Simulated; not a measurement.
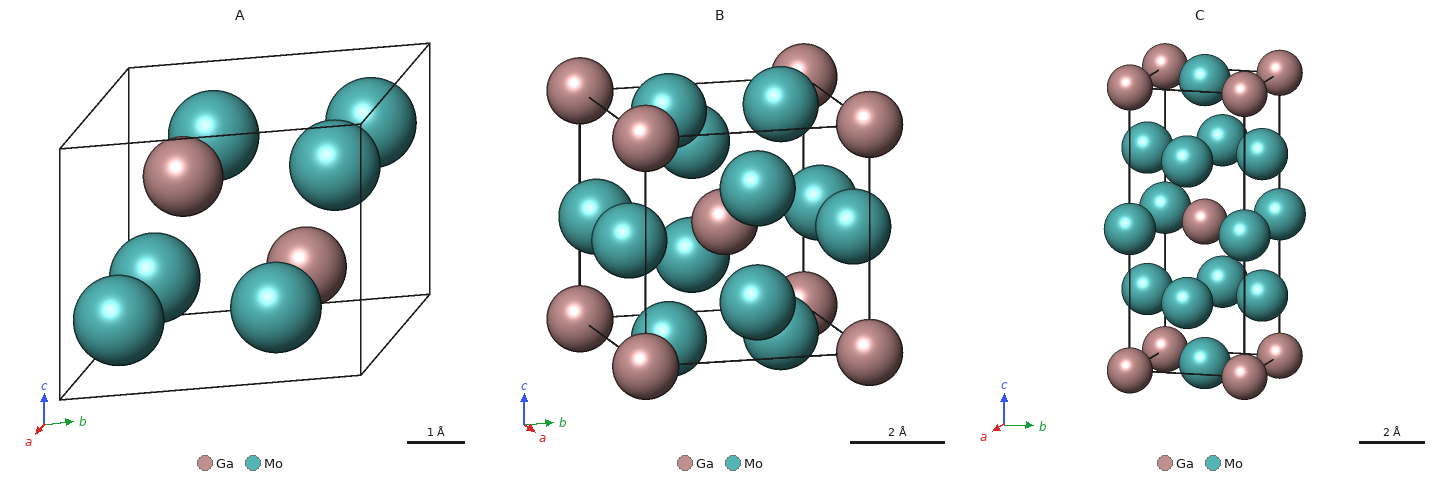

Three structures of GaMo3, each relaxed to rest (conventional cells in solid outline, small ones repeated, each panel with its own scale). Method: DFT PBE, scalar-relativistic, plane waves, PAW, without spin polarisation.

What are the structures shown?

Answer. A: 8 atoms a cell on a primitive hexagonal lattice, P6_3/mmc; B: Cr₃Si (A15) type, Pm-3n; C: 8 atoms a cell on a body-centred tetragonal lattice, I4/mmm.

Which of these is lowest in energy, and how far above it do the others lie?

Answer. B, then A (+171 meV/atom) and C (+261 meV/atom), energies at zero smearing.

Collect the results in a table.

Answer.
| panel | structure | E − E(lowest) (meV/atom) | volume (Å³/atom) | gap (eV) |
| --- | --- | --- | --- | --- |
| B | Pm-3n | 0 | 15.3 | metal |
| A | P6_3/mmc | 171 | 15.6 | metal |
| C | I4/mmm | 261 | 15.5 | metal |

Some of these may be structure types tried for this composition rather than known phases, and the most stable form need not be among them. Gaps are taken on the k-mesh, the band path or extra points of each run.

Run times: 3 timed runs behind this (PBE cell relaxation; inputs of 4 to 8 atoms) took 41 s to 5.9 min of wall time each, on one thread of Arm Neoverse V1 or Intel Xeon 6975P-C (Granite Rapids). The hosts were shared with other jobs. The program was a development build.
